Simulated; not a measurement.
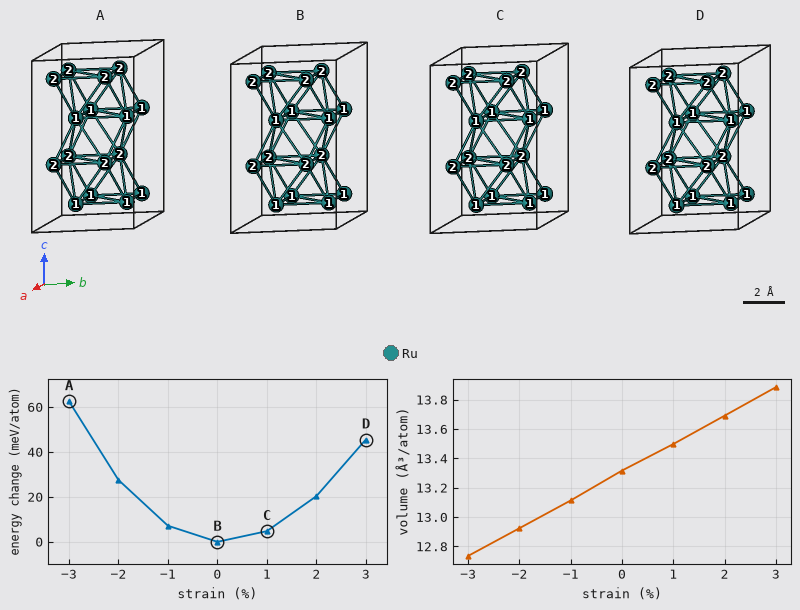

Members of a series of calculations on a crystal of Ru (set up in P6_3/mmc), marked on the first curve. Style: ball-and-stick. Shown: the cell of the calculation, repeated to show the pattern, slightly off an axis.

Method: DFT PBEsol, scalar-relativistic, plane waves, PAW. (plane-wave cutoff 420 eV; k-point mesh 24 × 24 × 12; occupations gaussian; smearing width 0.1 eV; no spin polarisation)

**Describe the series.**

Biaxial strain in the a–b plane, c and atoms relaxed. A (strain −3.0 %): energy change 62.6 meV/atom, volume 12.74 Å³ per atom. B (strain 0.0 %): energy change 0.0 meV/atom, volume 13.32 Å³ per atom. C (strain 1.0 %): energy change 4.8 meV/atom, volume 13.50 Å³ per atom. D (strain 3.0 %): energy change 45.5 meV/atom, volume 13.89 Å³ per atom. The rest compares A with D. The drawn cell changes as follows: a = b 5.218 → 5.540 Å (+6.2 %), c 8.643 → 8.358 Å (−3.3 %); the volume changes by +9.0 %. Among the bonded contacts that change: Ru–Ru 2.609 → 2.770 Å.

Cost: 7 of the runs behind this (inputs of 2 atoms) needed 9.5 to 46 s of wall time each (median 43 s), on one thread of Arm Neoverse V1 or Intel Xeon Platinum 8259CL (Skylake/Cascade Lake). The hosts were shared, so the times are rough. The program was a development build.
